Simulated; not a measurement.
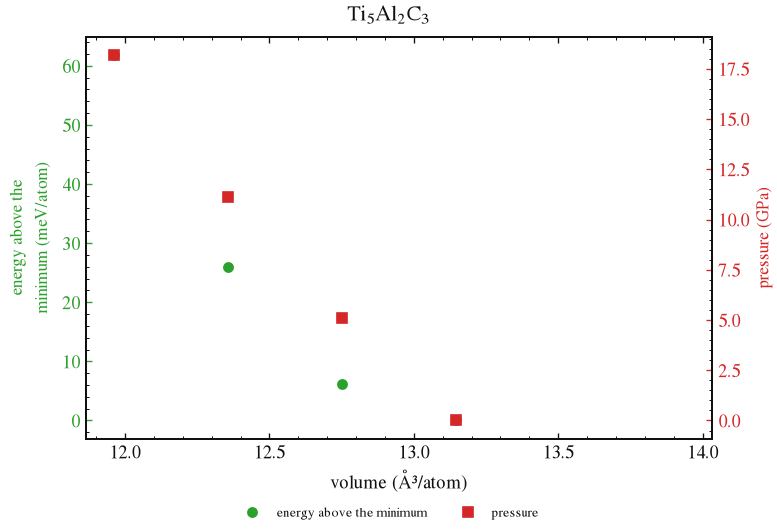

The picture above shows the energy above the minimum and pressure against volume for Ti₅Al₂C₃, space group R-3m (No. 166).

Cell as given: a = 16.270 Å, b = 16.270 Å, c = 16.270 Å, α = 10.81°, β = 10.81°, γ = 10.81°; 10 atoms.

How it was computed, with an electronic-structure code: third-order Birch-Murnaghan fit to density functional energies at scaled volumes of the given relaxed cell, shape and atoms relaxed at each volume (as far as symmetry leaves them free); energies count from the fitted minimum; plane waves with PAW datasets, Γ-centred k mesh. Level: r2SCAN, no spin polarisation.

wave cutoff 500 eV; k mesh 12×12×12; occupations Gaussian; smearing width 0.1 eV.

The points at volume 13.541 Å³/atom and 13.935 Å³/atom are left out of the plot. What values does the calculation give there?

| volume (Å³/atom) | energy above the minimum (meV/atom) | pressure (GPa) |
| --- | --- | --- |
| 13.541 | 5.5 | −4.36 |
| 13.935 | 20.9 | −8.06 |

Cost: 5 of the runs behind this (r2SCAN fixed-volume relaxation; inputs of 10 atoms) needed 2.9 to 3.6 min of wall time each (median 3.1 min), on 2 threads of Intel Xeon 6975P-C (Granite Rapids). The hosts were shared with other jobs. The program was a development build.
